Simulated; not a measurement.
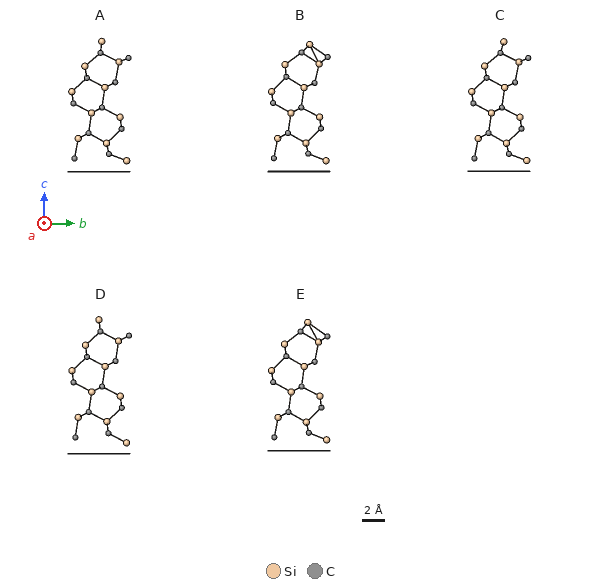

5 geometries from one relaxation of a slab of composition SiC (cut from the P6_3mc phase), in shuffled order. The picture is a ball-and-stick view of the 2 × 1 repeat of the cell, outlined in the plane, without the vacuum (origin shifted), seen along the a axis.

Case: (1 0 1) slab, atoms relaxed. The slab is the (1 0 1) face of SiC.

Level of theory: DFT r2SCAN, scalar-relativistic, plane waves, PAW. Set-up: plane-wave cutoff 500 eV; k-point mesh 9 × 5 × 1; occupations gaussian; smearing width 0.05 eV; no spin polarisation; dipole correction; atoms relaxed in a fixed cell; force threshold 0.02 eV/Å; at most 60 steps.

Q: Put them in the order of the run, from the start to the converged end.

A: D, A, C, E, B. They are steps 0, 2, 3, 5, 10, at +1.733 eV per cell of the calculation, +0.812 eV per cell of the calculation, +0.635 eV per cell of the calculation, +0.139 eV per cell of the calculation relative to the last. The energy falls by 1.733 eV per cell of the calculation in 10 geometry steps. Largest force component: 2.9 eV/Å at the start, 0.0079 eV/Å at the end. The atom that moves furthest relative to the layer's centre is a Si atom (1.05 Å at 71° to the normal (−c side)). Largest moves by element: Si 1.05 Å, C 0.13 Å. The cell doesn't change. Among the contacts that change: C–Si 3.151 → 2.032 Å, Si–Si 3.086 → 2.519 Å, C–Si 1.897 → 1.777 Å, C–Si 1.883 → 1.784 Å. New bonds form, among them: C–Si (3.15 → 2.03 Å). Among the angles between lasting bonds that change: Si–C–Si 109.5° → 83.3°, Si–C–Si 109.5° → 123.7°, C–Si–C 109.5° → 121.8°. The run took 4.7 min on 2 threads of AMD EPYC 9R45 96-Core Processor (Zen 5), on a shared host, peak memory 1.8 GiB.
